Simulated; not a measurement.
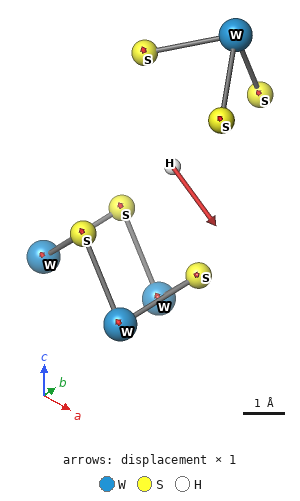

A relaxation of a defect cell of composition HW4S8 (cell charge +1). The starting structure is drawn; red arrows show the displacements, at their true length.

The picture is a ball-and-stick view of the atoms within 4.2 Å of the atom that moves most (axes of the larger cell on standard axes (2 times the calculation's cell)), seen from a free direction.

Case: H interstitial, charge +1, atoms relaxed.

The calculation used DFT PBE, scalar-relativistic, plane waves, PAW.

Input
```yaml
crystal:
  lattice:
    - [3.187747423, 5.5213404984, 0.0]
    - [6.375494846, 0.0, 0.0]
    - [3.187747423, 1.8404468328, -7.4744429926]
  atoms:
    - { symbol: W, position: [0.0006774473, 0.0006774473, 0.9979676581] }
    - { symbol: W, position: [0.0006774473, 0.5006774473, 0.9979676581] }
    - { symbol: W, position: [0.5006774473, 0.0006774473, 0.9979676581] }
    - { symbol: W, position: [0.5006774473, 0.5006774473, 0.9979676581] }
    - { symbol: S, position: [0.4040743331, 0.4040743331, 0.7877770007] }
    - { symbol: S, position: [0.4040743331, 0.9040743331, 0.7877770007] }
    - { symbol: S, position: [0.9040743331, 0.4040743331, 0.7877770007] }
    - { symbol: S, position: [0.9040743331, 0.9040743331, 0.7877770007] }
    - { symbol: S, position: [0.2639482196, 0.2639482196, 0.2081553412] }
    - { symbol: S, position: [0.2639482196, 0.7639482196, 0.2081553412] }
    - { symbol: S, position: [0.7639482196, 0.2639482196, 0.2081553412] }
    - { symbol: S, position: [0.7639482196, 0.7639482196, 0.2081553412] }
    - { symbol: H, position: [0.8232785666, 0.8377271278, 0.5043602131] }
total_charge: 1
basis:
  ecutwfc: 420
  xc_grid: 2
kpoints:
  mp_grid: { grid: [3, 3, 3], shift: [0.0, 0.0, 0.0] }
hamiltonian:
  xc: pbe
scf:
  occupations: { method: gaussian, width: 0.02 }
output:
  forces: true
  stress: false
  eigenvalues: true
relax:
  adjacent_minimum: "off"
  f_tol: 0.02
  max_steps: 60
```

Run as
```bash
dft run input.yaml --threads 4 --pin off --max-ram 10240MiB --backend cpu --events-out ev --progress --plain --runs-dir out
```

Which element moves most?

Answer. Hydrogen: up to 1.82 Å, against 0.18 Å for tungsten.

What did the optimiser do to the structure, and how much energy did it gain?

Answer. The atom that moves furthest is H13 (1.82 Å along [1 0 −1]). By element the largest moves are H 1.82 Å, W 0.18 Å, S 0.18 Å. The lattice vectors keep their values. Some distances before and after: S6–H13 2.775 → 1.369 Å, W3–W4 3.188 → 3.113 Å, W1–W3 3.188 → 3.263 Å, W3–S6 2.420 → 2.385 Å. New near contacts form, among them: S6–H13 (2.78 → 1.37 Å). Among the angles between lasting bonds that change: W1–S6–W3 82.4° → 86.3°. The energy falls by 2.271 eV per cell of the calculation in 14 accepted moves (15 points after the start). Largest force component: 0.41 eV/Å at the start, 0.0076 eV/Å at the end. 1 step only repeated the SCF at the same geometry.

Limits of the set-up: the periodic images lie only 6.4 Å apart, so the values are limited by the cell's size; the cell is charged, on a uniform background, and energies carry no finite-size correction.

Cost: a run of the PBE relaxation behind this (13 atoms in its input) took 68 s (wall time) on 4 threads of Intel Xeon Platinum 8488C (Sapphire Rapids), with a peak memory of 0.85 GiB. The host was shared with other jobs. The program was a development build.
